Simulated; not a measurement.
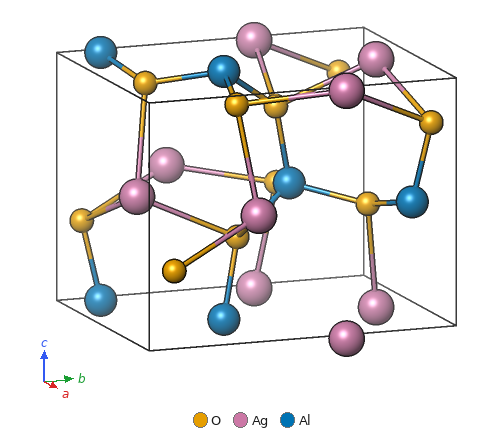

The image is a ball-and-stick drawing of a crystal, viewed slightly off an axis. The conventional unit cell is outlined; an atom on or near a face, edge or corner is repeated at each equivalent position.

The cell measures a = 5.459 Å, b = 7.016 Å, c = 5.403 Å, α = 90.00°, β = 90.00°, γ = 90.00°.

Pairs joined by sticks: Ag–O up to 2.74 Å, Al–O up to 2.23 Å (cut-off distances).

The composition is AlAgO2.

Q: Give the space group.

A: Pna2_1 (No. 33), with O on 4a, O on 4a, Ag on 4a and Al on 4a.

Q: Give the coordination environment of Al.

A: Four O in a tetrahedral arrangement at about 1.8 Å.

Q: What kind of network do the bonds form?

A: The bonds build a three-dimensional framework.

The picture shows a structure as deposited in the Crystallography Open Database, scaled to 101.6 % of the listed volume; the geometry isn't optimised. It was run through an electronic-structure code as a DFT input.

Time and hardware: the run behind this (16 atoms in its input) took 4.9 min (wall time) on one thread (processor not recorded). The program was a development build.
